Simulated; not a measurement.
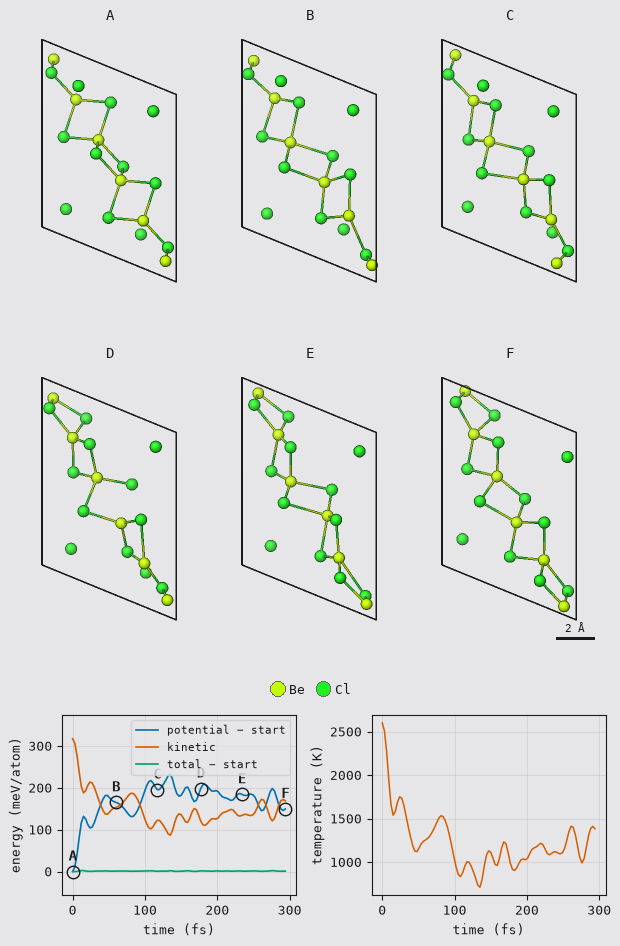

Molecular dynamics of an 18-atom cell of BeCl$_{2}$ (set up in Ibam), 294 fs long. Frames (A at 0 fs, B at 60 fs, C at 117 fs, D at 177 fs, E at 234 fs, F at 294 fs) and the history of the run. Style: ball-and-stick. Shown: the simulation cell, along the a axis. Atoms that leave the cell re-enter on the other side. Bonds to atoms that aren't drawn are left out.

Theory: DFT PBE+D3(BJ), scalar-relativistic, plane waves, PAW. Settings: plane-wave cutoff 420 eV; k-point mesh 2 × 2 × 1; Fermi-Dirac smearing 0.224 eV; volume 1.1 times that of the reference crystal; constant energy (NVE); velocities drawn for 2600 K; time step 3 fs.

Input file:
```yaml
crystal:
  lattice:
    - [2.7278002051, -5.0617855461, 2.6978640817]
    - [-5.4556004102, 0.0, 5.3957281635]
    - [-2.7278002051, -5.0617855461, -8.0935922452]
  atoms:
    - { symbol: Be, position: [0.4166666667, 0.4166666667, 0.5833333333] }
    - { symbol: Be, position: [0.75, 0.75, 0.25] }
    - { symbol: Be, position: [0.0833333333, 0.0833333333, 0.9166666667] }
    - { symbol: Be, position: [0.5833333333, 0.5833333333, 0.4166666667] }
    - { symbol: Be, position: [0.9166666667, 0.9166666667, 0.0833333333] }
    - { symbol: Be, position: [0.25, 0.25, 0.75] }
    - { symbol: Cl, position: [0.2533866667, 0.1580966667, 0.5231933333] }
    - { symbol: Cl, position: [0.58672, 0.49143, 0.18986] }
    - { symbol: Cl, position: [0.9200533333, 0.8247633333, 0.8565266667] }
    - { symbol: Cl, position: [0.0799466667, 0.1752366667, 0.1434733333] }
    - { symbol: Cl, position: [0.41328, 0.50857, 0.81014] }
    - { symbol: Cl, position: [0.7466133333, 0.8419033333, 0.4768066667] }
    - { symbol: Cl, position: [0.7179466667, 0.3992366667, 0.5054733333] }
    - { symbol: Cl, position: [0.05128, 0.73257, 0.17214] }
    - { symbol: Cl, position: [0.3846133333, 0.0659033333, 0.8388066667] }
    - { symbol: Cl, position: [0.6153866667, 0.9340966667, 0.1611933333] }
    - { symbol: Cl, position: [0.94872, 0.26743, 0.82786] }
    - { symbol: Cl, position: [0.2820533333, 0.6007633333, 0.4945266667] }
basis:
  ecutwfc: 420
kpoints:
  mp_grid: { grid: [2, 2, 1], shift: [0.5, 0.5, 0.0] }
hamiltonian:
  xc: pbe
  dispersion: d3bj
scf:
  occupations: { method: fermi_dirac, width: 0.2241 }
  lower_state_search: "off"
  convergence: { dr2_threshold: 1.0e-07 }
output:
  forces: true
  stress: true
md:
  timestep: 3.0
  n_steps: 98
  ensemble: nve
  temperature: 2600.0
  initial_velocities: maxwell_boltzmann
  seed: 94850
```

Command:
```bash
dft run input.yaml --threads 4 --pin off --max-ram 5120MiB --backend cpu --events-out ev --progress --plain --runs-dir out
```

**What happens in this trajectory?**

Root-mean-square distances from the starting positions over the second half, with the common drift of all atoms taken out: Cl 0.91 Å, Be 0.38 Å. Against the typical shortest distance between atoms in the first frame, about 2.1 Å these are wide excursions, but the first-neighbour bonds of the start all hold: the network flexes, or its layers or units shift against each other, without breaking. The mean temperature in the second half is 1136 K (standard deviation 130 K). The potential energy in the second half lies on average 180 meV per atom above the first frame. The mean pressure there is 0.9 GPa. The time step of 3 fs is long for the fastest vibrations here (lightest element beryllium).

The PBE+D3(BJ) dynamics run behind this (18 atoms in its input) needed 76 s of wall time on 4 threads of Intel Xeon 6975P-C (Granite Rapids). The host was shared, and the program was a development build.
